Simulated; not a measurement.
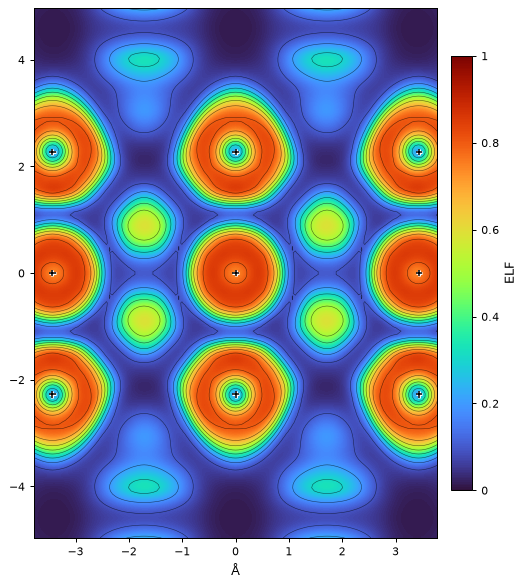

The ELF on a plane through atoms (crosses mark nuclei in the plane).

Level of theory: DFT, PBE, plane waves, PAW.

Candidates:
A. HfO₂, a = 3.43 Å, b = 3.43 Å, c = 9.23 Å, α = 90.00°, β = 90.00°, γ = 120.00°. Space group R-3m; started from the fluorite prototype, which need not be the ambient phase; changed on purpose from its base cell (epitaxial 111 strain -4.0%); computed pressure about 15 GPa in this cell.
B. Bi₂Se₃, a = 4.27 Å, b = 4.27 Å, c = 28.25 Å, α = 90.00°, β = 90.00°, γ = 120.00°. Space group R-3m; started from the tetradymite prototype, which need not be the ambient phase; changed on purpose from its base cell (epitaxial xy strain +3.0%).
C. La₂O₃, a = 3.86 Å, b = 3.86 Å, c = 6.28 Å, α = 90.00°, β = 90.00°, γ = 120.00°. Space group P-3m1; a cell that goes back to a database of computed crystals (as listed there, or changed since), not necessarily the ambient phase; started from the database structure prototype, which need not be the ambient phase; changed on purpose from its base cell (epitaxial xy strain -2.0%); computed pressure about 5 GPa in this cell.

Which system is this?

Candidate A: HfO₂ on the (100) plane of the conventional cell, which holds Hf and O. Hf–O (2.28 Å): the ELF peaks at about 0.85 in the valence shell of O, 0.7 Å from its nucleus, and drops to about 0.15 between the two atoms; no shared electron pair shows on this line.

Cost: 3 timed runs behind this (PBE single point; inputs of 3 to 5 atoms) needed 1.4 to 12 s of wall time each, on 2 threads of AMD EPYC 7R13 (Zen 3). Launch command: `dft run input.yaml --threads 2 --pin off --max-ram 29491MiB --backend cpu --events-out ev --progress --plain --runs-dir out`. The hosts were shared, and the program was a development build.
